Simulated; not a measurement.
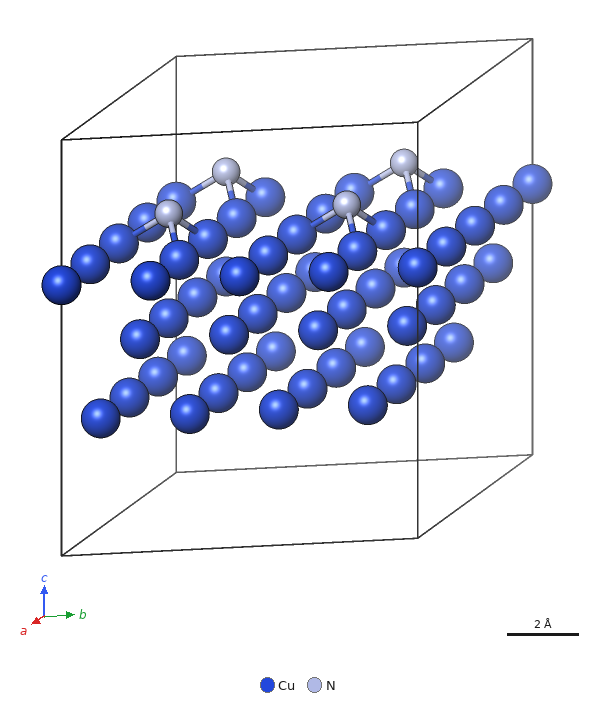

The structure as given in the input (ball-and-stick view of the 2 × 2 repeat of the cell, with the vacuum cut short, seen slightly off an axis; bonded neighbours outside the cell are drawn too). An atom can appear more than once, as a periodic image.

# Geometry relaxation of Cu12N (part 1 of 2)

The run: geometry relaxation of Cu12N (slab, 13 atoms in the cell). Method and program: DFT PBE, scalar-relativistic, plane waves, PAW, no spin polarisation.

The structure derives from an entry of the Crystallography Open Database. The input holds or restrains some coordinates.

The input:
```yaml
crystal:
  lattice:
    - [5.1332392722, 0.0, 0.0]
    - [-2.5666196361, 4.4455156134, 0.0]
    - [0.0, 0.0, 19.6236283438]
  atoms:
    - { symbol: Cu, position: [0.3333333333, 0.1666666667, 0.2038359028] }
    - { symbol: Cu, position: [0.3333333333, 0.6666666667, 0.2038359028] }
    - { symbol: Cu, position: [0.8333333333, 0.1666666667, 0.2038359028] }
    - { symbol: Cu, position: [0.8333333333, 0.6666666667, 0.2038359028] }
    - { symbol: Cu, position: [0.1666666667, 0.3333333333, 0.308900249] }
    - { symbol: Cu, position: [0.1666666667, 0.8333333333, 0.308900249] }
    - { symbol: Cu, position: [0.6666666667, 0.3333333333, 0.308900249] }
    - { symbol: Cu, position: [0.6666666667, 0.8333333333, 0.308900249] }
    - { symbol: Cu, position: [0.0, 0.0, 0.4139717794] }
    - { symbol: Cu, position: [0.0, 0.5, 0.4139717794] }
    - { symbol: Cu, position: [0.5, 0.0, 0.4139717794] }
    - { symbol: Cu, position: [0.5, 0.5, 0.4139717794] }
    - { symbol: "N", position: [0.1666666667, 0.3333333333, 0.464127071] }
basis:
  ecutwfc: 420
kpoints:
  mp_grid: { grid: [6, 6, 1] }
hamiltonian:
  xc: pbe
scf:
  occupations: { method: gaussian, width: 0.1 }
output:
  forces: true
  eigenvalues: true
relax:
  adjacent_minimum: "off"
  f_tol: 0.025
  max_steps: 16
  constraints:
    - { sites: [0, 1, 2, 3, 4, 5, 6, 7, 8, 9, 10, 11] }
    - { sites: [12], fix: xy }
efield:
  axis: 3
  dipole_correction: true
  ramp_width: 0.04
```

Machine: 4 threads of Arm Neoverse V1, 24 GiB of memory available, shared host.

Command:
```bash
dft run input.yaml --threads 4 --pin off --max-ram 12288MiB --backend cpu --events-out ev --progress --plain --runs-dir out
```

The program's output:
```
Engine: dft, aarch64-unknown-linux-gnu
Pseudopotentials: kind: paw
Pseudopotential: Cu, paw, valence charge 19, recommended cutoff 420 eV (normal), Cu.paw
Pseudopotential: N, paw, valence charge 5, recommended cutoff 420 eV (normal), N.paw
Functional definition: PBE
  parameter kappa = 0.804
  parameter beta = 0.06672455060314922
  exchange = pbe_x(kappa = kappa, mu = beta*pi^2/3)
  correlation = pbe_c(beta = beta)
Crystal: 13 atoms, lattice volume = 447.809 Å³
Basis set: ecut = 420 eV, 8735 PW (Γ), exchange–correlation on 72×72×270 points (8 copies of the dense FFT grid, shifted against one another)
Bands: 140, of which v1, the nominal top of the filled ones, is band 117 counted from 1 (116 counted from 0)
Symmetry: 6 space group operations
Space group: P3m1 (ITA 156), of the structure as read, at distance tolerance 7.7e-5 Å
k-points: 7 of 36 (time reversal used)
Non-local potential: Cu, projectors of the file, l = 0: 3, l = 1: 2, l = 2: 3, l = 3: 1
Non-local potential: N, projectors of the file, l = 0: 2, l = 1: 2, l = 2: 1
PAW form: soft (Blöchl's): semilocal exchange-correlation on the pseudo side does not see the compensation charge
PAW one-centre angular grid: Cu, 590 points (default); XC on 64 Gauss nodes
PAW one-centre angular grid: N, 110 points (default); XC on 64 Gauss nodes
Initial density: superposition of atomic densities (neutral atoms: chi_scale 0, normalization atom), corrected by the library's trained network
Initial wavefunctions: pseudopotential atomic-orbital guess
Functional: x = pbe(κ = 0.804, μ = 0.2195149727645171), c = pbe(β = 0.06672455060314922)
SCF iter   1: F=—  HF=-79880.701438 eV  |F-HF|=—  |Δ(HF+E_count)|=         —  Δρ=3.27e-3  dr2=1.72e-1  ethr=1.77e-3  p=-0.096 e·Å  D=-3.88e-2 V/Å  ΔV_dip=0.76 eV  dr2_dipole=1.70e-3  V_vac-E_F(+/−)=5.38/4.62 eV  ⟨swp⟩=7.3  Hψ=3969  notcnv=0  defer=73
efield: sawtooth ramp at fractional position 0.8140 (placed from the atoms, in the widest stretch of the axis that holds none; the zero of the levels goes with the place), width 0.0400; the density the first Hamiltonian is built on has a dipole p = -0.096 e·Å; the dipole correction subtracts the counter field D = -3.88e-2 V/Å, which shifts the + side's vacuum level by +0.76 eV against the − side's; the planar-averaged density in the ramp window peaks in size at 5.9e-5 e/Å³
preconditioner: auto → LDOS  [insulator: Δε(μ)=0.123 eV  Ē_g=8.335 eV  σ=0.100 eV  W_gap=0.61  n_scr=92 (ndim 8)  ℏωp=20.5 eV  f_vac=0.619  D(μ)=5.47/eV (n_scr^D=26)  ε∞_Penn≈7.1  β→1.0]
SCF iter   2: F=—  HF=-79880.739356 eV  |F-HF|=—  |Δ(HF+E_count)|=   3.79e-2  Δρ=5.62e-3  dr2=1.41e-1  ethr=7.38e-5  p=-0.092 e·Å  D=-3.73e-2 V/Å  ΔV_dip=0.73 eV  dr2_dipole=3.14e-5  V_vac-E_F(+/−)=5.66/4.93 eV  ⟨swp⟩=2.7  Hψ=2221  notcnv=0  defer=118
SCF iter   3: F=—  HF=-79880.711511 eV  |F-HF|=—  |Δ(HF+E_count)|=   2.78e-2  Δρ=1.14e-3  dr2=5.53e-3  ethr=6.04e-5  p=-0.097 e·Å  D=-3.91e-2 V/Å  ΔV_dip=0.77 eV  dr2_dipole=1.09e-4  V_vac-E_F(+/−)=5.60/4.83 eV  ⟨swp⟩=2.0  Hψ=1356  notcnv=0  defer=118
SCF iter   4: F=—  HF=-79880.711637 eV  |F-HF|=—  |Δ(HF+E_count)|=   1.26e-4  Δρ=1.26e-3  dr2=6.28e-3  ethr=2.37e-6  p=-0.097 e·Å  D=-3.92e-2 V/Å  ΔV_dip=0.77 eV  dr2_dipole=8.48e-9  V_vac-E_F(+/−)=5.58/4.81 eV  ⟨swp⟩=2.9  Hψ=1794  notcnv=0  defer=118
SCF iter   5: F=—  HF=-79880.711310 eV  |F-HF|=—  |Δ(HF+E_count)|=   3.27e-4  Δρ=7.30e-4  dr2=1.74e-3  ethr=2.37e-6  p=-0.098 e·Å  D=-3.94e-2 V/Å  ΔV_dip=0.77 eV  dr2_dipole=2.48e-6  V_vac-E_F(+/−)=5.60/4.82 eV  ⟨swp⟩=2.0  Hψ=1634  notcnv=0  defer=118
SCF iter   6: F=—  HF=-79880.711102 eV  |F-HF|=—  |Δ(HF+E_count)|=   2.08e-4  Δρ=1.61e-4  dr2=1.97e-4  ethr=7.46e-7  p=-0.098 e·Å  D=-3.94e-2 V/Å  ΔV_dip=0.77 eV  dr2_dipole=1.78e-5  V_vac-E_F(+/−)=5.60/4.83 eV  ⟨swp⟩=2.3  Hψ=1632  notcnv=0  defer=118
SCF iter   7: F=—  HF=-79880.711129 eV  |F-HF|=—  |Δ(HF+E_count)|=   2.67e-5  Δρ=1.68e-4  dr2=1.32e-4  ethr=8.44e-8  p=-0.097 e·Å  D=-3.93e-2 V/Å  ΔV_dip=0.77 eV  dr2_dipole=6.83e-6  V_vac-E_F(+/−)=5.60/4.83 eV  ⟨swp⟩=2.0  Hψ=1320  notcnv=0  defer=118
SCF iter   8: F=—  HF=-79880.711129 eV  |F-HF|=—  |Δ(HF+E_count)|=   3.03e-7  Δρ=5.70e-5  dr2=2.24e-5  ethr=5.65e-8  p=-0.097 e·Å  D=-3.92e-2 V/Å  ΔV_dip=0.77 eV  dr2_dipole=7.18e-7  V_vac-E_F(+/−)=5.60/4.83 eV  ⟨swp⟩=2.0  Hψ=1281  notcnv=0  defer=118
SCF iter   9: F=-79880.711138 eV  HF=-79880.711135 eV  |F-HF|=3.09e-6  |Δ(HF+E_count)|=   5.46e-6  Δρ=2.86e-5  dr2=3.86e-6  ethr=6.71e-9  p=-0.097 e·Å  D=-3.92e-2 V/Å  ΔV_dip=0.77 eV  dr2_dipole=2.20e-7  V_vac-E_F(+/−)=5.60/4.83 eV  ⟨swp⟩=16.9  Hψ=5235  notcnv=0
SCF 1 converged in 9 iterations: F = -79880.711138 eV  dr2 = 3.86e-6
  greatest PAW one-centre occupation: 1.000 electrons in one spin orbital (limit 2), on the Cu atom at site 10 (counted from 0), in its partial waves of l = 0
relax step   1: F+E_penalty+E_count = -79880.71113793 eV  Δ(F+E_penalty+E_count) = +0.000e0 eV  max|allowed force component| = 1.351e0 eV/Å  Δτ_max = 0.0000 Å  (9 SCF iters, dr2 threshold 1.56e-5 eV, accepted)
Initial density: handed on by an earlier stage of this run
Initial wavefunctions: those handed on with the density
iter 1 solved again at ethr=2.66e-6 eV; its pass at ethr=3.10e-3 eV (dr2=6.21e-3 eV) is discarded
SCF iter   1: F=—  HF=-79880.743426 eV  |F-HF|=—  |Δ(HF+E_count)|=         —  Δρ=1.30e-3  dr2=6.66e-3  ethr=2.66e-6  p=-0.097 e·Å  D=-3.92e-2 V/Å  ΔV_dip=0.77 eV  dr2_dipole=6.27e-4  V_vac-E_F(+/−)=5.61/4.84 eV  ⟨swp⟩=2.4  Hψ=2828  notcnv=0  defer=103
efield: sawtooth ramp at fractional position 0.8140 (handed on by an earlier solve), width 0.0400; the density the first Hamiltonian is built on has a dipole p = -0.097 e·Å; the dipole correction subtracts the counter field D = -3.92e-2 V/Å, which shifts the + side's vacuum level by +0.77 eV against the − side's; the planar-averaged density in the ramp window peaks in size at 2.6e-5 e/Å³
preconditioner: auto → LDOS  [metal: Δε(μ)=0.074 eV  Ē_g=8.411 eV  σ=0.100 eV  W_gap=0.39  n_scr=92 (ndim 8)  ℏωp=20.5 eV  f_vac=0.619  D(μ)=7.27/eV (n_scr^D=52)  β→1.0]
SCF iter   2: F=—  HF=-79880.741949 eV  |F-HF|=—  |Δ(HF+E_count)|=   1.48e-3  Δρ=5.56e-4  dr2=1.22e-3  ethr=2.66e-6  p=-0.105 e·Å  D=-4.25e-2 V/Å  ΔV_dip=0.83 eV  dr2_dipole=7.10e-7  V_vac-E_F(+/−)=5.66/4.83 eV  ⟨swp⟩=3.0  Hψ=1629  notcnv=0  defer=103
SCF iter   3: F=—  HF=-79880.741943 eV  |F-HF|=—  |Δ(HF+E_count)|=   5.58e-6  Δρ=4.52e-4  dr2=7.94e-4  ethr=5.23e-7  p=-0.103 e·Å  D=-4.17e-2 V/Å  ΔV_dip=0.82 eV  dr2_dipole=4.92e-5  V_vac-E_F(+/−)=5.65/4.83 eV  ⟨swp⟩=3.0  Hψ=1363  notcnv=0  defer=103
SCF iter   4: F=—  HF=-79880.741903 eV  |F-HF|=—  |Δ(HF+E_count)|=   3.99e-5  Δρ=3.19e-4  dr2=3.71e-4  ethr=3.41e-7  p=-0.104 e·Å  D=-4.20e-2 V/Å  ΔV_dip=0.82 eV  dr2_dipole=1.78e-5  V_vac-E_F(+/−)=5.65/4.83 eV  ⟨swp⟩=2.0  Hψ=1374  notcnv=0  defer=103
SCF iter   5: F=-79880.741847 eV  HF=-79880.741862 eV  |F-HF|=1.51e-5  |Δ(HF+E_count)|=   4.14e-5  Δρ=9.89e-5  dr2=4.23e-5  ethr=4.29e-8  p=-0.104 e·Å  D=-4.22e-2 V/Å  ΔV_dip=0.83 eV  dr2_dipole=3.89e-10  V_vac-E_F(+/−)=5.66/4.83 eV  ⟨swp⟩=11.1  Hψ=4843  notcnv=0
SCF 2 converged in 5 iterations: F = -79880.741847 eV  dr2 = 4.23e-5
relax step   2: F+E_penalty+E_count = -79880.74184687 eV  Δ(F+E_penalty+E_count) = -3.071e-2 eV  max|allowed force component| = 9.228e-1 eV/Å  Δτ_max = 0.0271 Å  (5 SCF iters, dr2 threshold 1.00e-4 eV, accepted)
SCF iter   1: F=—  HF=-79880.777469 eV  |F-HF|=—  |Δ(HF+E_count)|=         —  Δρ=3.00e-3  dr2=3.45e-2  ethr=1.41e-4  p=-0.104 e·Å  D=-4.22e-2 V/Å  ΔV_dip=0.83 eV  dr2_dipole=2.14e-3  V_vac-E_F(+/−)=5.67/4.84 eV  ⟨swp⟩=2.7  Hψ=1728  notcnv=0  defer=115
efield: sawtooth ramp at fractional position 0.8140 (handed on by an earlier solve), width 0.0400; the density the first Hamiltonian is built on has a dipole p = -0.104 e·Å; the dipole correction subtracts the counter field D = -4.22e-2 V/Å, which shifts the + side's vacuum level by +0.83 eV against the − side's; the planar-averaged density in the ramp window peaks in size at 2.7e-5 e/Å³
preconditioner: auto → LDOS  [metal: Δε(μ)=0.072 eV  Ē_g=8.386 eV  σ=0.100 eV  W_gap=0.39  n_scr=92 (ndim 8)  ℏωp=20.5 eV  f_vac=0.618  D(μ)=7.49/eV (n_scr^D=52)  β→1.0]
SCF iter   2: F=—  HF=-79880.769991 eV  |F-HF|=—  |Δ(HF+E_count)|=   7.48e-3  Δρ=1.25e-3  dr2=6.86e-3  ethr=1.48e-5  p=-0.122 e·Å  D=-4.93e-2 V/Å  ΔV_dip=0.97 eV  dr2_dipole=4.82e-6  V_vac-E_F(+/−)=5.79/4.82 eV  ⟨swp⟩=2.7  Hψ=1687  notcnv=0  defer=116
SCF iter   3: F=—  HF=-79880.769536 eV  |F-HF|=—  |Δ(HF+E_count)|=   4.55e-4  Δρ=1.04e-3  dr2=4.40e-3  ethr=2.94e-6  p=-0.119 e·Å  D=-4.79e-2 V/Å  ΔV_dip=0.94 eV  dr2_dipole=3.14e-4  V_vac-E_F(+/−)=5.77/4.83 eV  ⟨swp⟩=3.0  Hψ=1449  notcnv=0  defer=116
SCF iter   4: F=—  HF=-79880.769282 eV  |F-HF|=—  |Δ(HF+E_count)|=   2.54e-4  Δρ=7.11e-4  dr2=1.89e-3  ethr=1.89e-6  p=-0.120 e·Å  D=-4.84e-2 V/Å  ΔV_dip=0.95 eV  dr2_dipole=7.16e-5  V_vac-E_F(+/−)=5.77/4.82 eV  ⟨swp⟩=2.0  Hψ=1312  notcnv=0  defer=116
SCF iter   5: F=—  HF=-79880.769065 eV  |F-HF|=—  |Δ(HF+E_count)|=   2.17e-4  Δρ=2.63e-4  dr2=2.80e-4  ethr=8.09e-7  p=-0.121 e·Å  D=-4.88e-2 V/Å  ΔV_dip=0.96 eV  dr2_dipole=1.84e-6  V_vac-E_F(+/−)=5.78/4.82 eV  ⟨swp⟩=2.0  Hψ=1340  notcnv=0  defer=116
SCF iter   6: F=—  HF=-79880.769071 eV  |F-HF|=—  |Δ(HF+E_count)|=   6.01e-6  Δρ=1.12e-4  dr2=6.96e-5  ethr=1.20e-7  p=-0.121 e·Å  D=-4.90e-2 V/Å  ΔV_dip=0.96 eV  dr2_dipole=1.79e-6  V_vac-E_F(+/−)=5.78/4.82 eV  ⟨swp⟩=2.0  Hψ=1348  notcnv=0  defer=116
SCF iter   7: F=-79880.769077 eV  HF=-79880.769094 eV  |F-HF|=1.71e-5  |Δ(HF+E_count)|=   2.29e-5  Δρ=6.96e-5  dr2=3.13e-5  ethr=2.28e-8  p=-0.121 e·Å  D=-4.90e-2 V/Å  ΔV_dip=0.96 eV  dr2_dipole=3.67e-6  V_vac-E_F(+/−)=5.78/4.82 eV  ⟨swp⟩=13.1  Hψ=4656  notcnv=0
SCF 3 converged in 7 iterations: F = -79880.769077 eV  dr2 = 3.13e-5
relax step   3: F+E_penalty+E_count = -79880.76907669 eV  Δ(F+E_penalty+E_count) = -2.723e-2 eV  max|allowed force component| = 3.583e-3 eV/Å  Δτ_max = 0.0602 Å  (7 SCF iters, dr2 threshold 5.32e-5 eV, accepted)
iter 1 solved again at ethr=1.34e-8 eV; its pass at ethr=3.10e-3 eV (dr2=3.13e-5 eV) is discarded
SCF iter   1: F=—  HF=-79880.769088 eV  |F-HF|=—  |Δ(HF+E_count)|=         —  Δρ=6.96e-5  dr2=3.13e-5  ethr=1.34e-8  p=-0.121 e·Å  D=-4.90e-2 V/Å  ΔV_dip=0.96 eV  dr2_dipole=3.67e-6  V_vac-E_F(+/−)=5.78/4.82 eV  ⟨swp⟩=1.0  Hψ=2310  notcnv=0
efield: sawtooth ramp at fractional position 0.8140 (handed on by an earlier solve), width 0.0400; the density the first Hamiltonian is built on has a dipole p = -0.121 e·Å; the dipole correction subtracts the counter field D = -4.90e-2 V/Å, which shifts the + side's vacuum level by +0.96 eV against the − side's; the planar-averaged density in the ramp window peaks in size at 2.7e-5 e/Å³
preconditioner: auto → LDOS  [metal: Δε(μ)=0.066 eV  Ē_g=8.392 eV  σ=0.100 eV  W_gap=0.36  n_scr=92 (ndim 8)  ℏωp=20.5 eV  f_vac=0.618  D(μ)=7.68/eV (n_scr^D=52)  β→1.0]
SCF iter   2: F=—  HF=-79880.769117 eV  |F-HF|=—  |Δ(HF+E_count)|=   2.89e-5  Δρ=1.54e-4  dr2=6.67e-5  ethr=1.34e-8  p=-0.121 e·Å  D=-4.90e-2 V/Å  ΔV_dip=0.96 eV  dr2_dipole=2.73e-7  V_vac-E_F(+/−)=5.78/4.82 eV  ⟨swp⟩=2.0  Hψ=1636  notcnv=0
SCF iter   3: F=—  HF=-79880.769108 eV  |F-HF|=—  |Δ(HF+E_count)|=   9.23e-6  Δρ=6.32e-5  dr2=1.28e-5  ethr=1.34e-8  p=-0.121 e·Å  D=-4.90e-2 V/Å  ΔV_dip=0.96 eV  dr2_dipole=2.53e-7  V_vac-E_F(+/−)=5.78/4.82 eV  ⟨swp⟩=2.0  Hψ=1635  notcnv=0
SCF iter   4: F=—  HF=-79880.769107 eV  |F-HF|=—  |Δ(HF+E_count)|=   1.22e-6  Δρ=3.41e-5  dr2=4.62e-6  ethr=5.49e-9  p=-0.121 e·Å  D=-4.89e-2 V/Å  ΔV_dip=0.96 eV  dr2_dipole=2.36e-7  V_vac-E_F(+/−)=5.78/4.82 eV  ⟨swp⟩=2.0  Hψ=1631  notcnv=0
SCF iter   5: F=—  HF=-79880.769107 eV  |F-HF|=—  |Δ(HF+E_count)|=   2.08e-7  Δρ=6.10e-6  dr2=1.77e-7  ethr=1.98e-9  p=-0.121 e·Å  D=-4.89e-2 V/Å  ΔV_dip=0.96 eV  dr2_dipole=4.78e-10  V_vac-E_F(+/−)=5.78/4.82 eV  ⟨swp⟩=2.0  Hψ=1313  notcnv=0
iter 6 did not close the SCF: its close was put off until two iterations running show no level that it waits for move by more than its bar (scf_convergence_deferred on its scf_iter line)
SCF iter   6: F=-79880.769107 eV  HF=-79880.769107 eV  |F-HF|=6.61e-9  |Δ(HF+E_count)|=   2.02e-7  Δρ=4.14e-6  dr2=6.71e-8  ethr=4.29e-11  p=-0.121 e·Å  D=-4.89e-2 V/Å  ΔV_dip=0.96 eV  dr2_dipole=2.35e-9  V_vac-E_F(+/−)=5.78/4.82 eV  ⟨swp⟩=10.4  Hψ=4405  notcnv=0
iter 7 did not close the SCF: its close was put off until two iterations running show no level that it waits for move by more than its bar (scf_convergence_deferred on its scf_iter line)
SCF iter   7: F=-79880.769107 eV  HF=-79880.769107 eV  |F-HF|=4.49e-8  |Δ(HF+E_count)|=  2.91e-11  Δρ=1.72e-6  dr2=1.44e-8  ethr=2.88e-11  p=-0.121 e·Å  D=-4.89e-2 V/Å  ΔV_dip=0.96 eV  dr2_dipole=1.14e-9  V_vac-E_F(+/−)=5.78/4.82 eV  ⟨swp⟩=5.0  Hψ=3654  notcnv=0
SCF iter   8: F=-79880.769107 eV  HF=-79880.769107 eV  |F-HF|=5.51e-8  |Δ(HF+E_count)|=   3.48e-9  Δρ=1.23e-6  dr2=6.42e-9  ethr=6.18e-12  p=-0.121 e·Å  D=-4.89e-2 V/Å  ΔV_dip=0.96 eV  dr2_dipole=5.47e-10  V_vac-E_F(+/−)=5.78/4.82 eV  ⟨swp⟩=4.0  Hψ=3099  notcnv=0
SCF 4 converged in 8 iterations: F = -79880.769107 eV  dr2 = 6.42e-9
relax step   4: F+E_penalty+E_count = -79880.76910731 eV  Δ(F+E_penalty+E_count) = -3.062e-5 eV  max|allowed force component| = 1.661e-3 eV/Å  Δτ_max = 0.0000 Å  (8 SCF iters, accepted)
```

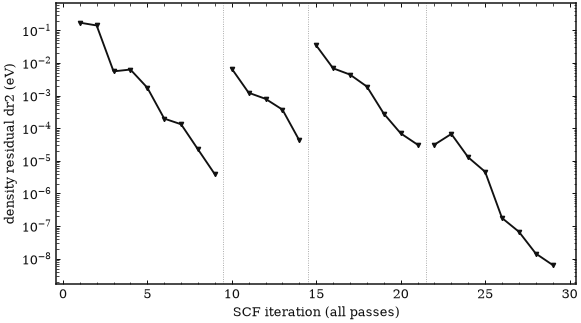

Convergence of the self-consistent field: density residual dr2 against the SCF iteration. The dotted lines part the SCF passes of the relaxation: geometry steps, rejected trials and re-solves on a re-selected basis. The passes take 9, 5, 7 and 8 iterations.

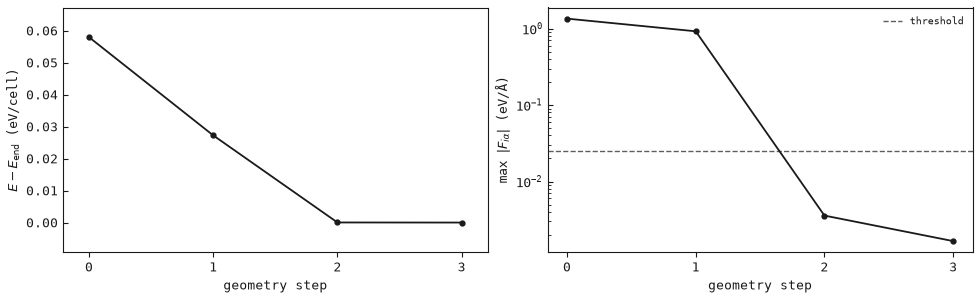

Progress of the restrained relaxation, step by step (the first geometry is step 0 here and step 1 in the log).

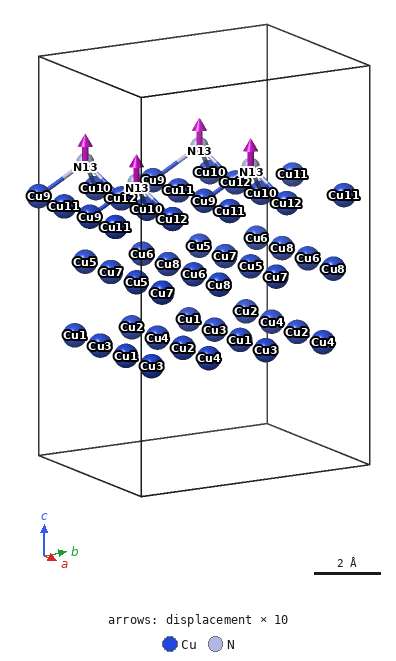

The starting structure with the displacements as pink arrows, magnified 10 times (ball-and-stick view of the 2 × 2 repeat of the cell, with the vacuum cut short, seen slightly off an axis). N13 moves most: 0.087 Å. Cu stays in place. The cell stays as it was. Among the contacts that change: Cu10–N13 1.779 → 1.829 Å. Among the angles that change: Cu9–N13–Cu10 92.3° → 89.1°. Over 3 geometry steps the energy falls by 58.0 meV per cell of the calculation. The largest force component left free by the constraints goes from 1.4 to 0.0017 eV/Å. (Atoms are counted from 1 in the order of the input.)

```
SCF converged after 8 iterations
Free energy (F): -79880.769107 eV
Harris-Foulkes:  -79880.769107 eV  (|F-HF|=5.51e-8)
Internal energy: -79880.730737 eV  (E = F + TS)
E sigma→0 (E₀):  -79880.749922 eV
Entropy (-TS):   -0.038370 eV (-2.952 meV/atom)
Fermi energy:    1.974206 eV
Dipole field:    D = -0.048947 V/Å  (p = -0.121133 e·Å, saw-weighted, corrected)
Work function:   Φ+ = 5.7816 eV   Φ− = 4.8211 eV
Levels:          The Fermi level and band energies are counted from a zero that moves with the ramp; work functions are not
--- Per-component energies (eV) ---
  E_band       = -7714.079129
  E_kinetic    = 3719.043251
  E_local      = -385137.339737  (includes V_loc(G=0)·N_el)
  E_nonlocal   = 4731.417466
  E_hartree    = 187939.743134
  E_xc         = -1126.669408
  E_vxc        = -1451.952464  (∫ρ·V_xc dr)
  E_paw        = -20086.294523  (= ΣΔE_a)
  E_vpaw       = -5449.905888  (= ΣTr[D̂ρ^β])
  E_aug_tail   = 0.003375  (compensation charges beyond the density's cutoff)
  E_efield     = 0.002965  (sawtooth field / dipole correction)
  E_vefield    = -4.839931  (∫n·V_field dr)
  E_ewald      = 130079.362741
  E_smearing   = -0.038370  (= −TS)
  E_closure    = 0.000000  (closes the sum)
  Σ components = -79880.769107   (vs F -79880.769107, Δ=0.00e0)
```

Timing: the PBE relaxation behind this (13 atoms in its input) took 56 s of wall time on 4 threads of Arm Neoverse V1. The machine was shared, so the time is rough. The program was a development build.
